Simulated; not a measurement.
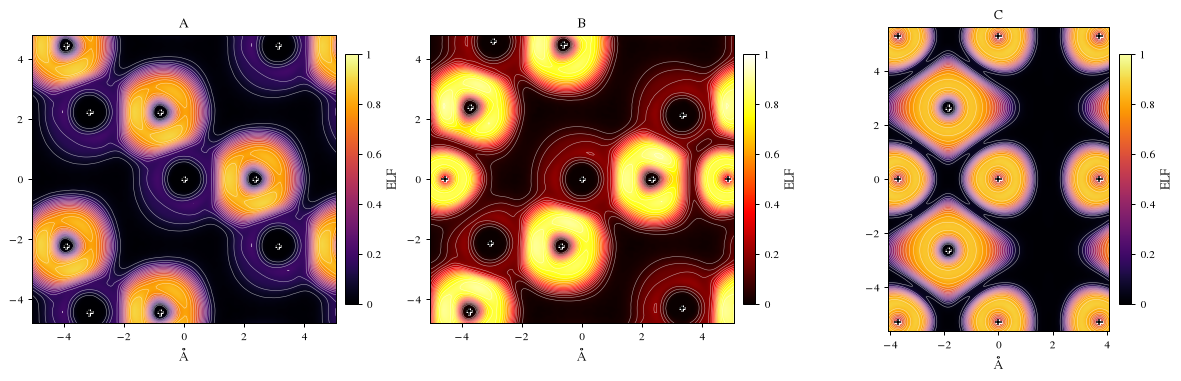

The ELF of 3 systems, each on a plane through atoms (crosses mark nuclei in the plane).

Method: DFT PBE, scalar-relativistic, plane waves, PAW.

System 1: Zn16S16O (cell with a defect), the (011̄) plane of the calculation cell. 

System 2: ZnS, the (010) plane of the calculation cell. Space group F-43m; a structure from a database of computed crystals, not necessarily the ambient phase.

```xyz
32
Lattice="-5.4423 -5.4423 5.4423 5.4423 5.4423 5.4423 -5.4423 5.4423 -5.4423" Properties=species:S:1:pos:R:3 pbc="T T T"
Zn    0.0000    2.7212    2.7212
Zn    0.0000    0.0000    5.4423
Zn    2.7212    2.7212    5.4423
Zn   -5.4423    2.7212    2.7212
Zn   -2.7212    5.4423    2.7212
Zn   -5.4423    2.7212   -2.7212
Zn    0.0000    5.4423    0.0000
Zn   -2.7212    2.7212    5.4423
Zn   -5.4423    0.0000    0.0000
Zn   -2.7212    2.7212    0.0000
Zn    2.7212    5.4423    2.7212
Zn   -5.4423   -2.7212    2.7212
Zn   -2.7212    0.0000    2.7212
Zn    0.0000    0.0000    0.0000
Zn   -2.7212   -2.7212    5.4423
Zn   -2.7212    5.4423   -2.7212
S     1.3606    1.3606    1.3606
S    -4.0817    4.0817   -1.3606
S    -1.3606    6.8029   -1.3606
S    -4.0817    1.3606    1.3606
S    -1.3606    4.0817    1.3606
S     1.3606    6.8029    1.3606
S    -4.0817   -1.3606    4.0817
S    -1.3606    1.3606    4.0817
S     1.3606    4.0817    4.0817
S    -1.3606    1.3606   -1.3606
S    -1.3606   -1.3606    6.8029
S     1.3606    1.3606    6.8029
S    -1.3606   -1.3606    1.3606
S    -4.0817    4.0817    4.0817
S    -6.8029    1.3606   -1.3606
S    -6.8029   -1.3606    1.3606
```

System 3: K2S, the (110) plane of the conventional cell. Space group Fm-3m; a structure from a database of computed crystals, not necessarily the ambient phase.

```yaml
crystal:
  lattice:
    - [7.46208, 0.00000, 0.00000]
    - [0.00000, 7.46208, 0.00000]
    - [0.00000, 0.00000, 7.46208]
  atoms:
    - { symbol: K, position: [0.75000, 0.25000, 0.25000] }
    - { symbol: K, position: [0.25000, 0.75000, 0.25000] }
    - { symbol: K, position: [0.25000, 0.25000, 0.75000] }
    - { symbol: K, position: [0.75000, 0.75000, 0.75000] }
    - { symbol: K, position: [0.25000, 0.25000, 0.25000] }
    - { symbol: K, position: [0.75000, 0.75000, 0.25000] }
    - { symbol: K, position: [0.75000, 0.25000, 0.75000] }
    - { symbol: K, position: [0.25000, 0.75000, 0.75000] }
    - { symbol: S, position: [0.00000, 0.00000, 0.00000] }
    - { symbol: S, position: [0.50000, 0.50000, 0.00000] }
    - { symbol: S, position: [0.50000, 0.00000, 0.50000] }
    - { symbol: S, position: [0.00000, 0.50000, 0.50000] }
```

### Which map belongs to which system?

Panel A is system 2, ZnS: the plane holds Zn and S. Zn–S (2.36 Å): the ELF peaks at about 0.90 in the valence shell of S, 0.9 Å from its nucleus, and is about 0.55 at the midpoint. Panel B is system 1, Zn16S16O: the plane holds Zn, S and O. Zn–S (2.34 Å): the ELF peaks at about 0.90 in the valence shell of S, 0.8 Å from its nucleus, and is about 0.55 at the midpoint. Panel C is system 3, K2S: the plane holds K and S. K–S (3.23 Å): the ELF peaks at about 0.85 in the valence shell of S, 0.9 Å from its nucleus, and drops to about 0.05 between the two atoms (a closed-shell, largely ionic contact).

Wall-clock times: PBE cell relaxation (3 atoms), 0.99 s on 4 threads of AMD EPYC 9R45 (Zen 5); PBE single point (32 atoms), 16 s on 4 threads of Arm Neoverse V1; PBE relaxation (33 atoms), 2.5 min on 4 threads of Arm Neoverse V1. Launch command: `dft run input.yaml --threads 4 --pin off --max-ram 6144MiB --backend cpu --events-out ev --progress --plain --runs-dir out`. This isn't a like-for-like benchmark. The hosts were shared with other jobs. The program was a development build.
